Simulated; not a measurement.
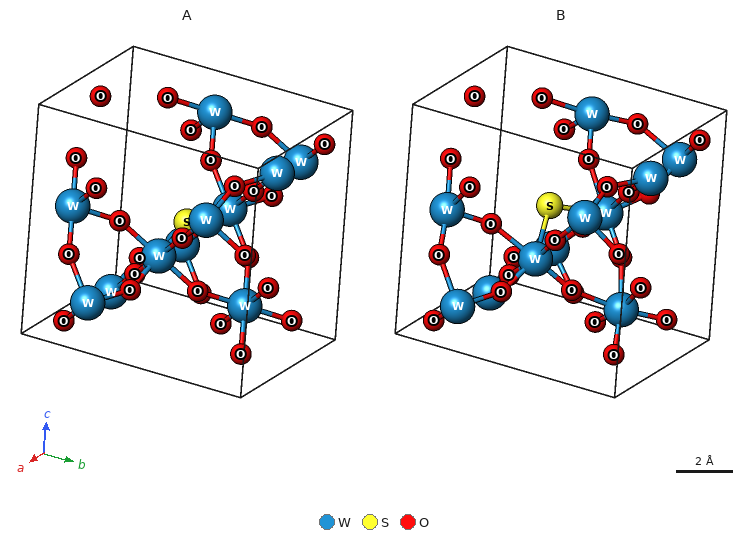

Two geometries of a defect cell of composition W9SO26, drawn at one scale. One is the start of a relaxation, the other its converged end. The picture is a ball-and-stick view of the cell of the calculation (origin shifted), seen slightly off an axis.

All numbers below come from an electronic-structure code, DFT PBE+U, scalar-relativistic, plane waves, PAW. Settings: plane-wave cutoff 420 eV; k-point mesh 2 × 2 × 2; occupations gaussian; smearing width 0.01 eV; mesh shifted by (0.5, 0.5, 0.5); U W 6.2 eV; no spin polarisation; atoms relaxed in a fixed cell; force threshold 0.025 eV/Å; at most 45 steps.

Q: Which one is relaxed?

A: Structure B is the relaxed one. Case: S on a O site (l), charge +0, atoms relaxed at the host's cell. The largest move is that of the S atom, 0.72 Å along [0 −1 1]. Largest moves by element: S 0.72 Å, W 0.28 Å, O 0.18 Å. The cell doesn't change. Among the contacts that change: S–W 1.917 → 2.395 Å, O–W 1.914 → 2.068 Å, O–W 1.914 → 1.772 Å, O–W 1.917 → 2.046 Å. Among the angles between lasting bonds that change: W–S–W 152.2° → 112.2°, S–W–O 180.0° → 151.2°, S–W–O 92.2° → 72.3°. Over 10 accepted moves (11 points after the start) the energy falls by 5.936 eV per cell of the calculation. Largest force component: 14 eV/Å at the start, 0.013 eV/Å at the end. The line search rejected the trial step at point 7 of the run, counted from 0.

Limits of the set-up: the periodic images lie only 8.4 Å apart, so the values are limited by the cell's size.

Run time: a run of the PBE+U relaxation behind this (36 atoms in its input) needed 4.6 min of wall time on 4 threads of Arm Neoverse V1, with a peak memory of 1.7 GiB. Command: `dft run input.yaml --threads 4 --pin off --max-ram 10240MiB --backend cpu --events-out ev --progress --plain --runs-dir out`. The machine was shared, and the program was a development build.
